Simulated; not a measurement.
```
Si Ni
1.0
     3.50608    0.00000    0.00000
     0.00000    3.50608    0.00000
     0.00000    0.00000    3.50608
Si Ni
1 3
Direct
  0.00000 0.00000 0.00000
  0.00000 0.50000 0.50000
  0.50000 0.00000 0.50000
  0.50000 0.50000 0.00000
```

Space group Pm-3m; computed without spin polarisation.

Level of theory: DFT PBE, scalar-relativistic, plane waves, PAW.

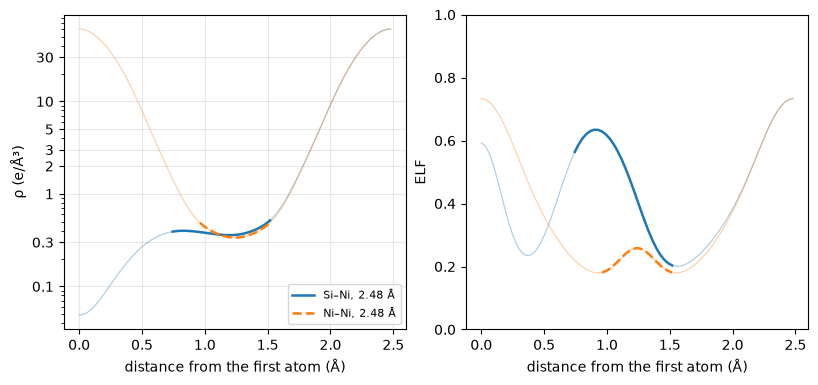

SiNi3. Valence pseudo-density and electron localisation function along straight lines between neighbouring atoms. Thin, pale parts lie inside the atomic spheres.

The density is the valence pseudo-density of a PAW calculation; it isn't the true density close to the nuclei.

### What can be read from the curves?

Si–Ni (2.48 Å): ρ at the midpoint is about 0.36 e/Å³; the ELF peaks at about 0.65 in the valence shell of Si, 0.9 Å from its nucleus, and is about 0.40 at the midpoint.
Ni–Ni (2.48 Å): ρ at the midpoint is about 0.34 e/Å³; the ELF is about 0.25 at the midpoint: no localised pair shows between them.

The PBE cell relaxation behind this (4 atoms in its input) took 10 s on 4 threads of Intel Xeon Platinum 8259CL (Skylake/Cascade Lake), with a peak memory of 0.47 GiB. The host was shared, so the time is rough. The program was a development build.
